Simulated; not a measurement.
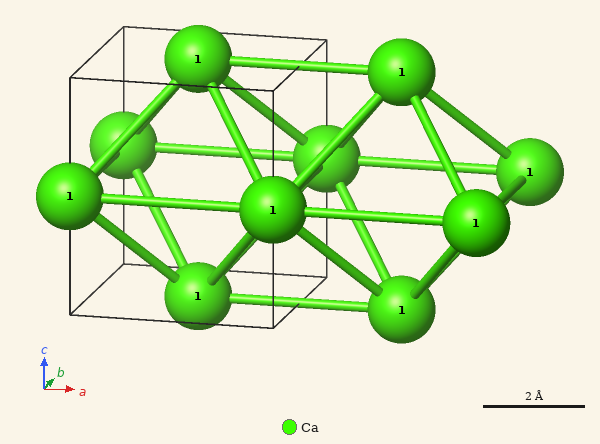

Reference structure: a symmetric starting cell of Ca. The picture is a ball-and-stick view of the conventional cell (2 times the calculation's cell), repeated 2 × 1 × 1 with one cell outlined, seen slightly off an axis. Lengths and directions refer to the drawn axes.

Theory: DFT PBEsol, scalar-relativistic, plane waves, PAW. Set-up: plane-wave cutoff 420 eV; k-point mesh 14 × 14 × 14; occupations gaussian; smearing width 0.1 eV; no spin polarisation.

Now this is done to it. The cell is strained by −0.5 % along b, −0.7 % along c, −3.6 % along a (volume −4.8 %), the atoms keeping their fractional coordinates. No relaxation follows. The starting cell wasn't computed here and needn't be at equilibrium, so pressure and forces aren't due to the change alone.

What is the effect?

Answer. The pressure is −0.2 GPa (not all of it need come from the change, since the unchanged cell can be under pressure at this level too). The principal stresses (compression positive) are −0.1 GPa along a, −0.5 GPa along b, none along the third axis. All forces vanish by symmetry. Some distances before and after: Ca–Ca 4.198 → 4.041 to 4.180 Å, Ca–Ca 3.846 → 3.787 Å. The space group stays Immm (No. 71).

The changed structure in the same view:

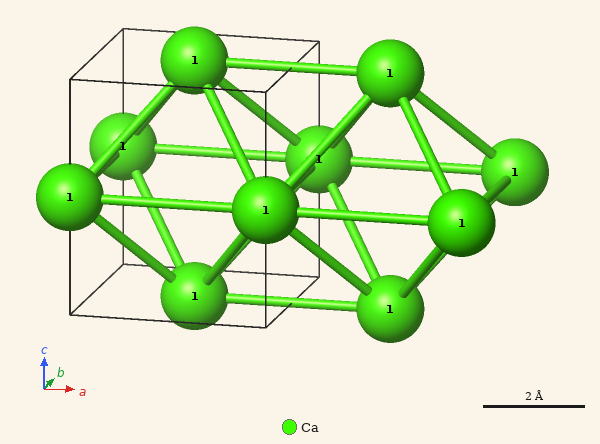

The PBEsol single point behind this took 19 s on one thread (processor not recorded). Command: `dft run input.yaml --threads 1 --pin off --max-ram 1331MiB --backend cpu --events-out ev --progress --plain --runs-dir out`. The program was a development build.
